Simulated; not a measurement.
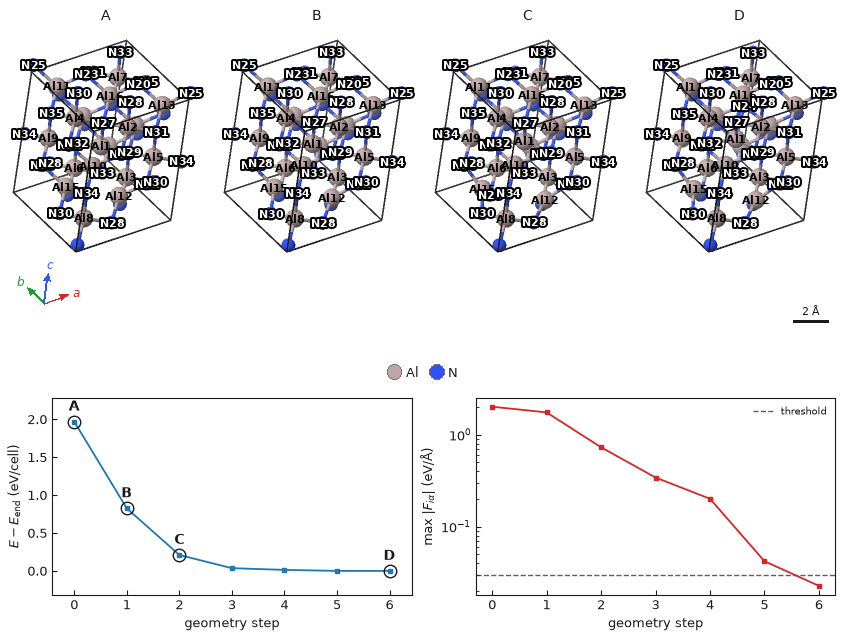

Frames of a relaxation of a defect cell of composition Al₁₈N₁₇ (cell charge +3), marked on the history of the run. Style: ball-and-stick. Shown: the cell of the calculation (origin shifted), from a free direction.

Theory: DFT PBEsol, scalar-relativistic, plane waves, PAW. (plane-wave cutoff 420 eV; k-point mesh 2 × 2 × 2; occupations gaussian; smearing width 0.02 eV; mesh shifted by (0.5, 0.5, 0.5); collinear spin; atoms relaxed in a fixed cell; force threshold 0.03 eV/Å; at most 40 steps)

> Describe the path.

The largest move is that of an Al atom, 0.53 Å along [1 1 1]. By element the largest moves are Al 0.53 Å, N 0.12 Å. The cell doesn't change. Among the contacts that change: Al–N 2.976 → 2.332 Å, Al–N 1.894 → 1.808 Å, Al–N 1.912 → 1.989 Å, Al–N 1.871 → 1.809 Å. New near contacts form, among them: Al–N (2.98 → 2.33 Å). Bond angles that change, for instance: Al–N–Al 104.9° → 90.6°, Al–N–Al 109.9° → 99.3°, Al–N–Al 109.4° → 99.3°. After 6 geometry steps the energy has fallen by 1.970 eV per cell of the calculation. Largest force component: 2 eV/Å at the start, 0.023 eV/Å at the end. The program noted that the starting moments weren't kept. The run took 62 s on 8 threads of Arm Neoverse V1 (shared host), peak memory 1.6 GiB. From step 0 to 1: an Al atom moves most (0.17 Å), energy −1.144 eV per cell of the calculation. From step 1 to 2: an Al atom moves most (0.20 Å), energy −0.615 eV per cell of the calculation. From step 2 to 6: an Al atom moves most (0.16 Å), energy −0.211 eV per cell of the calculation.

| step | E − E(0), meV/atom | largest force component, eV/Å |
| --- | --- | --- |
| 0 | 0.00 | 2.0175 |
| 1 | -32.69 | 1.7494 |
| 2 | -50.26 | 0.7298 |
| 3 | -55.23 | 0.3423 |
| 4 | -55.88 | 0.2009 |
| 5 | -56.25 | 0.0421 |
| 6 | -56.28 | 0.0227 |

Limits of the set-up: the periodic images lie only 7.3 Å apart, so the values are limited by the cell's size; the cell is charged, on a uniform background, and energies carry no finite-size correction.
